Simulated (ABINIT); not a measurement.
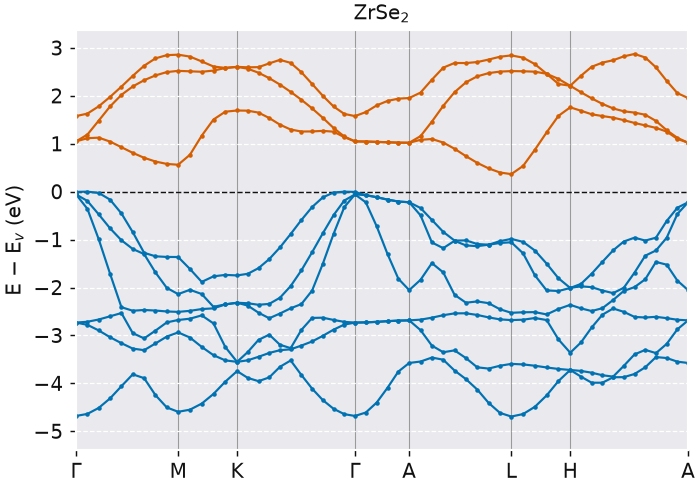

Band structure of CdI2-type ZrSe₂, space group P-3m1 (No. 164), 3 atoms in the cell (a = 3.798 Å, c = 6.192 Å (hexagonal axes)). ABINIT 10.8.3 (patched build); PBE, JTH PAW PBE v2.0, no spin polarisation, no spin-orbit coupling, 6×6×4 k mesh, 463 eV cutoff, Fermi-Dirac smearing of 0.05 eV. Energies are counted from the top of the valence band. The path runs straight from each named point to the next.

The bands leave a gap. The gap along this path is 0.37 eV and indirect, from the valence-band top between Γ and M to the conduction-band bottom at L; the smallest direct gap is 1.05 eV, at Γ. At Γ the top valence band lies only 0.01 eV lower. The top valence band spans 2.0 eV and the lowest conduction band 1.4 eV. The direct gaps are 1.93 eV at M, 3.77 eV at H and 1.35 eV at L.

Spin-orbit coupling is left out, which matters for Se. LDA, GGA and most meta-GGA functionals understate gaps.

Time and hardware: the PBE band structure behind this (3 atoms in its input) needed 58 s (wall time) on one thread of Arm Neoverse V2. The command was `abinit run.abi > log 2>&1`. The host was shared, so the time is rough.
